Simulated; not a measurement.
## Geometry relaxation of Al13N12 (part 1 of 4)

System: Al13N12 (slab, 25 atoms in the cell).
Method: DFT PBE+D3(BJ), scalar-relativistic, plane waves, PAW, spin-polarised.

The structure derives from an entry of the Crystallography Open Database. The input holds or restrains some coordinates. It belongs to a series of runs on one base structure; here: Al put at a top N site.

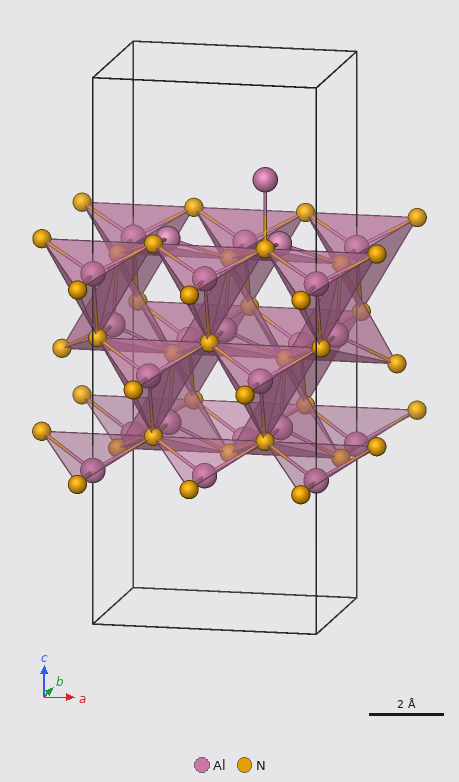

**Figure 1.** The input geometry (polyhedral view of the cell of the calculation, with the vacuum cut short, seen slightly off an axis; polyhedra are completed across the faces of the cell). An atom can appear more than once, as a periodic image.

**Input**
```yaml
crystal:
  lattice:
    - [6.2188310381, 0.0, 0.0]
    - [0.0, 4.97878456, 0.0]
    - [0.0, 0.0, 25.2832766044]
  atoms:
    - { symbol: Al, position: [0.5, 0.9984424904, 0.3361906027] }
    - { symbol: Al, position: [0.0, 0.9984424904, 0.3361906027] }
    - { symbol: "N", position: [0.5, 0.6165575096, 0.3361906027] }
    - { symbol: "N", position: [0.0, 0.6165575096, 0.3361906027] }
    - { symbol: Al, position: [0.75, 0.4984424904, 0.3716927632] }
    - { symbol: Al, position: [0.25, 0.4984424904, 0.3716927632] }
    - { symbol: "N", position: [0.75, 0.1165575096, 0.3716927632] }
    - { symbol: "N", position: [0.25, 0.1165575096, 0.3716927632] }
    - { symbol: Al, position: [0.75, 0.9984424904, 0.4426970842] }
    - { symbol: Al, position: [0.25, 0.9984424904, 0.4426970842] }
    - { symbol: "N", position: [0.75, 0.6165575096, 0.4426970842] }
    - { symbol: "N", position: [0.25, 0.6165575096, 0.4426970842] }
    - { symbol: Al, position: [0.0, 0.4965493858, 0.4763028423] }
    - { symbol: Al, position: [0.5, 0.4965493858, 0.4763028423] }
    - { symbol: "N", position: [0.0, 0.1161930133, 0.4771841548] }
    - { symbol: "N", position: [0.5, 0.1161930133, 0.4771841548] }
    - { symbol: Al, position: [0.0, 1.0043842864, 0.5518683905] }
    - { symbol: Al, position: [0.5, 1.0043842864, 0.5518683905] }
    - { symbol: "N", position: [0.0, 0.6226538857, 0.5492813063] }
    - { symbol: "N", position: [0.5, 0.6226538857, 0.5492813063] }
    - { symbol: Al, position: [0.25, 0.4727202212, 0.5743980599] }
    - { symbol: Al, position: [0.75, 0.4727202212, 0.5743980599] }
    - { symbol: "N", position: [0.25, 0.1199057879, 0.58287002] }
    - { symbol: "N", position: [0.75, 0.1199057879, 0.58287002] }
    - { symbol: Al, position: [0.75, 0.1199057879, 0.6588095444], spin: 1.0 }
basis:
  ecutwfc: 420
kpoints:
  mp_grid: { grid: [5, 6, 1] }
hamiltonian:
  xc: pbe
  dispersion: d3bj
scf:
  occupations: { method: gaussian, width: 0.05 }
output:
  forces: true
  eigenvalues: true
  populations: true
  write_density: true
  write_potential: true
  elf: true
  volumetric_format: npy
magnetization:
  spin_polarized: true
relax:
  adjacent_minimum: "off"
  f_tol: 0.03
  max_steps: 70
  constraints: [{ sites: [0, 1, 2, 3, 4, 5, 6, 7, 8, 9, 10, 11] }]
efield:
  axis: 3
  dipole_correction: true
  ramp_width: 0.04
```

Hardware: 4 threads of Intel Xeon (Granite Rapids), 32 GiB of memory available, shared host.

Launched with:
```bash
dft run input.yaml --threads 4 --pin off --max-ram 10240MiB --backend cpu --events-out ev --progress --plain --runs-dir out
```

**The program's output**
```
Engine: dft, x86_64-unknown-linux-gnu
Pseudopotentials: kind: paw
Pseudopotential: Al, paw, valence charge 3, recommended cutoff 420 eV (normal), Al.paw
Pseudopotential: N, paw, valence charge 5, recommended cutoff 420 eV (normal), N.paw
Functional definition: PBE
  parameter kappa = 0.804
  parameter beta = 0.06672455060314922
  exchange = pbe_x(kappa = kappa, mu = beta*pi^2/3)
  correlation = pbe_c(beta = beta)
Crystal: 25 atoms, lattice volume = 782.826 Å³
Basis set: ecut = 420 eV, 15353 PW (Γ), exchange–correlation on 90×72×360 points (8 copies of the dense FFT grid, shifted against one another)
Bands: 75, of which v1, the nominal top of the filled ones, is band 50 counted from 1 (49 counted from 0)
Symmetry: 2 space group operations
k-points: 12 of 30 (time reversal used)
Non-local potential: Al, projectors of the file, l = 0: 2, l = 1: 2, l = 2: 1
Non-local potential: N, projectors of the file, l = 0: 2, l = 1: 2, l = 2: 1
PAW form: soft (Blöchl's): semilocal exchange-correlation on the pseudo side does not see the compensation charge
PAW one-centre angular grid: Al, 110 points (default); XC on 64 Gauss nodes
PAW one-centre angular grid: N, 110 points (default); XC on 64 Gauss nodes
Initial density: superposition of atomic densities (neutral atoms: chi_scale 0, normalization atom)
Starting moments: Σ|m| = 1 μB on 1 of 25 sites
Initial wavefunctions: pseudopotential atomic-orbital guess
Functional: x = pbe(κ = 0.804, μ = 0.2195149727645171), c = pbe(β = 0.06672455060314922)
SCF iter   1: F=—  HF=-11658.320923 eV  |F-HF|=—  |Δ(HF+E_count)|=         —  Δρ=5.34e-2 (↑5.34e-2 ↓5.32e-2)  dr2=1.25e2  dr2_m=4.17e-2  M=0.247 μB ∫|m|=0.294 μB  β_m=0.30  ethr=3.10e-3  p=-0.000 e·Å  D=-9.04e-8 V/Å  ΔV_dip=0.00 eV  dr2_dipole=2.38e0  V_vac-E_F(+/−)=5.95/5.95 eV  ⟨swp⟩=8.9  Hψ=9977  notcnv=0  defer=122
efield: sawtooth ramp at fractional position 0.9775 (placed from the atoms, in the widest stretch of the axis that holds none; the zero of the levels goes with the place), width 0.0400; the density the first Hamiltonian is built on has a dipole p = -0.000 e·Å; the dipole correction subtracts the counter field D = -9.04e-8 V/Å, which shifts the + side's vacuum level by +0.00 eV against the − side's; the planar-averaged density in the ramp window peaks in size at 7.8e-8 e/Å³
preconditioner: auto → LDOS  [metal: Δε(μ)=0.044 eV  Ē_g=11.137 eV  σ=0.050 eV  W_gap=0.42  n_scr=98 (ndim 8)  ℏωp=11.5 eV  f_vac=0.544  D(μ)=2.67/eV (n_scr^D=6)]
spin=Collinear: LDOS preconditioning applied to the charge; magnetization (m = ρ↑ − ρ↓) channel mixes plain (no charge-response kernel on spin).
SCF iter   2: F=—  HF=-11632.364340 eV  |F-HF|=—  |Δ(HF+E_count)|=    2.60e1  Δρ=2.47e-2 (↑2.47e-2 ↓2.45e-2)  dr2=3.52e1  dr2_m=2.18e-2  M=0.335 μB ∫|m|=0.355 μB  β_m=0.30  ethr=3.10e-3  p=0.067 e·Å  D=1.56e-2 V/Å  ΔV_dip=-0.39 eV  dr2_dipole=5.57e-1  V_vac-E_F(+/−)=5.24/5.63 eV  ⟨swp⟩=4.0  Hψ=4699  notcnv=0  defer=462  κ⁻¹=1.0e0(r=1)
SCF iter   3: F=—  HF=-11624.502547 eV  |F-HF|=—  |Δ(HF+E_count)|=    7.86e0  Δρ=9.58e-3 (↑9.58e-3 ↓9.40e-3)  dr2=6.33e0  dr2_m=1.45e-2  M=0.200 μB ∫|m|=0.229 μB  β_m=0.30  ethr=3.10e-3  p=0.114 e·Å  D=2.63e-2 V/Å  ΔV_dip=-0.67 eV  dr2_dipole=6.50e-2  V_vac-E_F(+/−)=4.38/5.04 eV  ⟨swp⟩=3.4  Hψ=3562  notcnv=0  defer=472  κ⁻¹=1.9e-2(r=2)
SCF iter   4: F=—  HF=-11623.362760 eV  |F-HF|=—  |Δ(HF+E_count)|=    1.14e0  Δρ=4.08e-3 (↑4.08e-3 ↓3.95e-3)  dr2=1.71e0  dr2_m=9.94e-3  M=0.069 μB ∫|m|=0.117 μB  β_m=0.30  ethr=3.10e-3  p=0.071 e·Å  D=1.65e-2 V/Å  ΔV_dip=-0.42 eV  dr2_dipole=1.72e-1  V_vac-E_F(+/−)=4.09/4.50 eV  ⟨swp⟩=3.2  Hψ=2599  notcnv=0  defer=486  κ⁻¹=3.0e-3(r=3)
SCF iter   5: F=—  HF=-11623.075945 eV  |F-HF|=—  |Δ(HF+E_count)|=   2.87e-1  Δρ=2.47e-3 (↑2.43e-3 ↓2.47e-3)  dr2=4.54e-1  dr2_m=5.40e-3  M=0.059 μB ∫|m|=0.096 μB  β_m=0.30  ethr=1.73e-3  p=0.002 e·Å  D=4.01e-4 V/Å  ΔV_dip=-0.01 eV  dr2_dipole=1.47e-1  V_vac-E_F(+/−)=3.95/3.96 eV  ⟨swp⟩=3.1  Hψ=2399  notcnv=0  defer=498  κ⁻¹=1.8e-3(r=4)
SCF iter   6: F=—  HF=-11623.053386 eV  |F-HF|=—  |Δ(HF+E_count)|=   2.26e-2  Δρ=1.65e-3 (↑1.57e-3 ↓1.65e-3)  dr2=2.25e-1  dr2_m=2.73e-3  M=0.064 μB ∫|m|=0.088 μB  β_m=0.30  ethr=4.59e-4  p=-0.032 e·Å  D=-7.38e-3 V/Å  ΔV_dip=0.19 eV  dr2_dipole=9.88e-2  V_vac-E_F(+/−)=4.00/3.81 eV  ⟨swp⟩=2.1  Hψ=2354  notcnv=0  defer=500  κ⁻¹=2.9e-4(r=5)
SCF iter   7: F=—  HF=-11623.047348 eV  |F-HF|=—  |Δ(HF+E_count)|=   6.04e-3  Δρ=1.09e-3 (↑9.91e-4 ↓1.09e-3)  dr2=1.26e-1  dr2_m=1.40e-3  M=0.068 μB ∫|m|=0.087 μB  β_m=0.45  ethr=2.27e-4  p=-0.068 e·Å  D=-1.57e-2 V/Å  ΔV_dip=0.40 eV  dr2_dipole=6.37e-2  V_vac-E_F(+/−)=4.05/3.65 eV  ⟨swp⟩=2.0  Hψ=2213  notcnv=0  defer=500
Mixer restart at iter 7: flushing history
spin-set hold released at iteration 7 (site moments contracting): the magnetisation degrees of freedom join the quasi-Newton model from the next iteration; the mixer history was flushed
SCF iter   8: F=—  HF=-11623.044331 eV  |F-HF|=—  |Δ(HF+E_count)|=   3.02e-3  Δρ=6.93e-4 (↑6.27e-4 ↓6.93e-4)  dr2=7.74e-2  dr2_m=4.77e-4  M=0.077 μB ∫|m|=0.090 μB  β_m=0.52  ethr=1.27e-4  p=-0.081 e·Å  D=-1.87e-2 V/Å  ΔV_dip=0.47 eV  dr2_dipole=4.49e-2  V_vac-E_F(+/−)=4.08/3.60 eV  ⟨swp⟩=1.0  Hψ=1301  notcnv=0  defer=500
density mixer auto → msr1: a metal under ldos (density of states about μ 0.31 of a free-electron gas's, 98 screened modes)
SCF iter   9: F=—  HF=-11623.046368 eV  |F-HF|=—  |Δ(HF+E_count)|=   2.04e-3  Δρ=5.05e-4 (↑3.49e-4 ↓5.05e-4)  dr2=3.49e-2  dr2_m=2.31e-4  M=0.131 μB ∫|m|=0.135 μB  β_m=0.45  ethr=7.82e-5  p=-0.117 e·Å  D=-2.71e-2 V/Å  ΔV_dip=0.69 eV  dr2_dipole=1.49e-2  V_vac-E_F(+/−)=4.17/3.48 eV  ⟨swp⟩=2.1  Hψ=1885  notcnv=0  defer=498
SCF iter  10: F=—  HF=-11623.045465 eV  |F-HF|=—  |Δ(HF+E_count)|=   9.02e-4  Δρ=2.91e-4 (↑1.65e-4 ↓2.91e-4)  dr2=7.04e-3  dr2_m=1.77e-4  M=0.141 μB ∫|m|=0.144 μB  β_m=0.72  ethr=3.53e-5  p=-0.113 e·Å  D=-2.61e-2 V/Å  ΔV_dip=0.66 eV  dr2_dipole=2.37e-3  V_vac-E_F(+/−)=4.16/3.50 eV  ⟨swp⟩=2.1  Hψ=1490  notcnv=0  defer=493
SCF iter  11: F=—  HF=-11623.046616 eV  |F-HF|=—  |Δ(HF+E_count)|=   1.15e-3  Δρ=1.64e-4 (↑1.42e-4 ↓1.64e-4)  dr2=1.29e-3  dr2_m=1.08e-5  M=0.158 μB ∫|m|=0.164 μB  β_m=0.66  ethr=7.11e-6  p=-0.109 e·Å  D=-2.53e-2 V/Å  ΔV_dip=0.64 eV  dr2_dipole=6.94e-5  V_vac-E_F(+/−)=4.13/3.49 eV  ⟨swp⟩=3.2  Hψ=2529  notcnv=0  defer=475
SCF iter  12: F=—  HF=-11623.046559 eV  |F-HF|=—  |Δ(HF+E_count)|=   5.72e-5  Δρ=8.43e-5 (↑8.43e-5 ↓6.78e-5)  dr2=8.70e-4  dr2_m=5.21e-6  M=0.165 μB ∫|m|=0.173 μB  β_m=0.72  ethr=1.31e-6  p=-0.111 e·Å  D=-2.56e-2 V/Å  ΔV_dip=0.65 eV  dr2_dipole=2.79e-4  V_vac-E_F(+/−)=4.13/3.48 eV  ⟨swp⟩=2.0  Hψ=2569  notcnv=0  defer=475
SCF iter  13: F=—  HF=-11623.046592 eV  |F-HF|=—  |Δ(HF+E_count)|=   3.32e-5  Δρ=4.88e-5 (↑4.75e-5 ↓4.88e-5)  dr2=1.06e-4  dr2_m=2.67e-6  M=0.161 μB ∫|m|=0.170 μB  β_m=0.74  ethr=8.78e-7  p=-0.111 e·Å  D=-2.57e-2 V/Å  ΔV_dip=0.65 eV  dr2_dipole=1.28e-5  V_vac-E_F(+/−)=4.13/3.48 eV  ⟨swp⟩=2.3  Hψ=1910  notcnv=0  defer=475
SCF iter  14: F=—  HF=-11623.046593 eV  |F-HF|=—  |Δ(HF+E_count)|=   7.54e-7  Δρ=4.59e-5 (↑2.82e-5 ↓4.59e-5)  dr2=1.69e-4  dr2_m=6.73e-6  M=0.164 μB ∫|m|=0.174 μB  β_m=0.72  ethr=1.07e-7  p=-0.111 e·Å  D=-2.57e-2 V/Å  ΔV_dip=0.65 eV  dr2_dipole=9.84e-5  V_vac-E_F(+/−)=4.13/3.48 eV  ⟨swp⟩=2.1  Hψ=2396  notcnv=0  defer=475
SCF iter  15: F=—  HF=-11623.046622 eV  |F-HF|=—  |Δ(HF+E_count)|=   2.87e-5  Δρ=2.92e-5 (↑1.93e-5 ↓2.92e-5)  dr2=8.99e-5  dr2_m=2.74e-6  M=0.170 μB ∫|m|=0.179 μB  β_m=0.74  ethr=1.07e-7  p=-0.113 e·Å  D=-2.60e-2 V/Å  ΔV_dip=0.66 eV  dr2_dipole=5.12e-5  V_vac-E_F(+/−)=4.14/3.48 eV  ⟨swp⟩=2.4  Hψ=2242  notcnv=0  defer=475
SCF iter  16: F=—  HF=-11623.046648 eV  |F-HF|=—  |Δ(HF+E_count)|=   2.61e-5  Δρ=2.83e-5 (↑2.83e-5 ↓2.56e-5)  dr2=4.88e-6  dr2_m=4.72e-6  M=0.181 μB ∫|m|=0.189 μB  β_m=0.87  ethr=2.27e-8  p=-0.113 e·Å  D=-2.62e-2 V/Å  ΔV_dip=0.66 eV  dr2_dipole=6.21e-7  V_vac-E_F(+/−)=4.14/3.48 eV  ⟨swp⟩=39.9  Hψ=27055  notcnv=0
SCF iter  17: F=—  HF=-11623.046703 eV  |F-HF|=—  |Δ(HF+E_count)|=   5.50e-5  Δρ=3.75e-5 (↑3.75e-5 ↓2.60e-5)  dr2=1.18e-4  dr2_m=6.13e-6  M=0.194 μB ∫|m|=0.202 μB  β_m=0.94  ethr=4.93e-9  p=-0.113 e·Å  D=-2.62e-2 V/Å  ΔV_dip=0.66 eV  dr2_dipole=6.70e-5  V_vac-E_F(+/−)=4.14/3.48 eV  ⟨swp⟩=19.0  Hψ=16994  notcnv=0  recentre
SCF iter  18: F=—  HF=-11623.046735 eV  |F-HF|=—  |Δ(HF+E_count)|=   3.23e-5  Δρ=3.32e-5 (↑3.32e-5 ↓2.69e-5)  dr2=2.61e-5  dr2_m=5.65e-6  M=0.198 μB ∫|m|=0.207 μB  β_m=0.51  ethr=4.93e-9  p=-0.113 e·Å  D=-2.61e-2 V/Å  ΔV_dip=0.66 eV  dr2_dipole=1.36e-5  V_vac-E_F(+/−)=4.14/3.48 eV  ⟨swp⟩=2.3  Hψ=2489  notcnv=0
SCF iter  19: F=-11623.046718 eV  HF=-11623.046867 eV  |F-HF|=1.49e-4  |Δ(HF+E_count)|=   1.32e-4  Δρ=2.71e-5 (↑2.71e-5 ↓2.13e-5)  dr2=1.09e-4  dr2_m=2.91e-6  M=0.221 μB ∫|m|=0.231 μB  β_m=0.40  ethr=4.93e-9  p=-0.112 e·Å  D=-2.59e-2 V/Å  ΔV_dip=0.65 eV  dr2_dipole=6.29e-5  V_vac-E_F(+/−)=4.14/3.49 eV  ⟨swp⟩=21.9  Hψ=20158  notcnv=0  recentre
SCF iter  20: F=-11623.046844 eV  HF=-11623.046851 eV  |F-HF|=6.33e-6  |Δ(HF+E_count)|=   1.61e-5  Δρ=1.93e-5 (↑1.55e-5 ↓1.93e-5)  dr2=1.15e-5  dr2_m=1.99e-6  M=0.213 μB ∫|m|=0.224 μB  β_m=0.12  ethr=4.93e-9  p=-0.111 e·Å  D=-2.57e-2 V/Å  ΔV_dip=0.65 eV  dr2_dipole=6.34e-6  V_vac-E_F(+/−)=4.14/3.49 eV  ⟨swp⟩=15.4  Hψ=15754  notcnv=0
SCF iter  21: F=-11623.046870 eV  HF=-11623.046884 eV  |F-HF|=1.43e-5  |Δ(HF+E_count)|=   3.38e-5  Δρ=1.25e-5 (↑1.06e-5 ↓1.25e-5)  dr2=1.15e-5  dr2_m=8.19e-7  M=0.222 μB ∫|m|=0.235 μB  β_m=0.42  ethr=4.93e-9  p=-0.111 e·Å  D=-2.56e-2 V/Å  ΔV_dip=0.65 eV  dr2_dipole=6.36e-6  V_vac-E_F(+/−)=4.14/3.49 eV  ⟨swp⟩=18.3  Hψ=17164  notcnv=0
SCF iter  22: F=-11623.046862 eV  HF=-11623.046887 eV  |F-HF|=2.48e-5  |Δ(HF+E_count)|=   2.83e-6  Δρ=1.33e-5 (↑6.71e-6 ↓1.33e-5)  dr2=1.73e-5  dr2_m=6.03e-7  M=0.225 μB ∫|m|=0.238 μB  β_m=0.66  ethr=4.93e-9  p=-0.110 e·Å  D=-2.55e-2 V/Å  ΔV_dip=0.64 eV  dr2_dipole=9.57e-6  V_vac-E_F(+/−)=4.14/3.50 eV  ⟨swp⟩=16.7  Hψ=16297  notcnv=0
SCF iter  23: F=-11623.046886 eV  HF=-11623.046886 eV  |F-HF|=4.53e-7  |Δ(HF+E_count)|=   1.08e-6  Δρ=4.74e-6 (↑3.68e-6 ↓4.74e-6)  dr2=7.28e-7  dr2_m=9.87e-8  M=0.221 μB ∫|m|=0.234 μB  β_m=0.59  ethr=4.93e-9  p=-0.110 e·Å  D=-2.55e-2 V/Å  ΔV_dip=0.64 eV  dr2_dipole=3.88e-7  V_vac-E_F(+/−)=4.14/3.49 eV  ⟨swp⟩=15.8  Hψ=15710  notcnv=0
SCF iter  24: F=-11623.046886 eV  HF=-11623.046887 eV  |F-HF|=1.22e-6  |Δ(HF+E_count)|=   7.63e-7  Δρ=3.77e-6 (↑2.53e-6 ↓3.77e-6)  dr2=1.02e-6  dr2_m=4.47e-8  M=0.222 μB ∫|m|=0.234 μB  β_m=0.50  ethr=7.35e-10  p=-0.110 e·Å  D=-2.55e-2 V/Å  ΔV_dip=0.64 eV  dr2_dipole=5.66e-7  V_vac-E_F(+/−)=4.14/3.49 eV  ⟨swp⟩=14.0  Hψ=13311  notcnv=0
SCF iter  25: F=-11623.046887 eV  HF=-11623.046887 eV  |F-HF|=1.95e-7  |Δ(HF+E_count)|=   4.84e-7  Δρ=2.02e-6 (↑1.47e-6 ↓2.02e-6)  dr2=1.93e-7  dr2_m=1.89e-8  M=0.223 μB ∫|m|=0.237 μB  ethr=7.35e-10  p=-0.110 e·Å  D=-2.54e-2 V/Å  ΔV_dip=0.64 eV  dr2_dipole=9.13e-8  V_vac-E_F(+/−)=4.14/3.50 eV  ⟨swp⟩=17.8  Hψ=15356  notcnv=0
at 1 of the mixer's solves, the last at iteration 18, it left a direction of its history that read negative out of its fit and stepped the other way along it
WARN: dispersion: an atom stands within reach of a switch of its C6 between two reference coordination numbers of its element: through that C6 alone, e_disp changes by 0.025 eV or more while the distances to its neighbours run over a stretch of 0.05 Å that contains this geometry (sites counted from 0 in the run's list of atoms or, in a supercell that it derives, in that cell's: here a list of 25) — site 24 (Al): coordination number 2.513 (about 2.34 to 2.68 with every neighbour 0.05 Å farther or nearer), switch near 2.423 between the references 2.915 (weight 0.67) and 1.931 (weight 0.33), e_disp changing by some 0.03 eV. This is how the published method behaves, and the energy and the forces stay consistent. Where you compare this geometry's total energy with another's, compare their components.e_disp too, and, where the geometries are yours to choose, keep both on one side of the switch, which a site's coordination number tells: a relaxation that ends in reach of it can search the other side under relax.adjacent_minimum: search, except where no move that the cell, the constraints and the symmetry allow carries the atom there
SCF 1 converged in 25 iterations: F = -11623.046887 eV  dr2 = 1.93e-7
  greatest PAW one-centre occupation: 0.802 electrons in one spin orbital (limit 2), on the N atom at site 23 (counted from 0), in its partial waves of l = 0
relax step   1: F+E_penalty+E_count = -11623.04688710 eV  Δ(F+E_penalty+E_count) = +0.000e0 eV  max|allowed force component| = 2.163e0 eV/Å  Δτ_max = 0.0000 Å  (25 SCF iters, dr2 threshold 2.25e-5 eV, accepted)
Initial density: handed on by an earlier stage of this run
Starting moments: Σ|m| = 1 μB on 1 of 25 sites; this step starts from the density that it was given
Initial wavefunctions: those handed on with the density
iter 1 solved again at ethr=2.01e-4 eV; its pass at ethr=3.10e-3 eV (dr2=1.99e-1 eV) is discarded
```

Run time: the PBE+D3(BJ) relaxation behind this (25 atoms in its input) took 6.5 min (wall time) on 4 threads of Intel Xeon 6975P-C (Granite Rapids). The machine was shared, so the time is rough. The program was a development build.
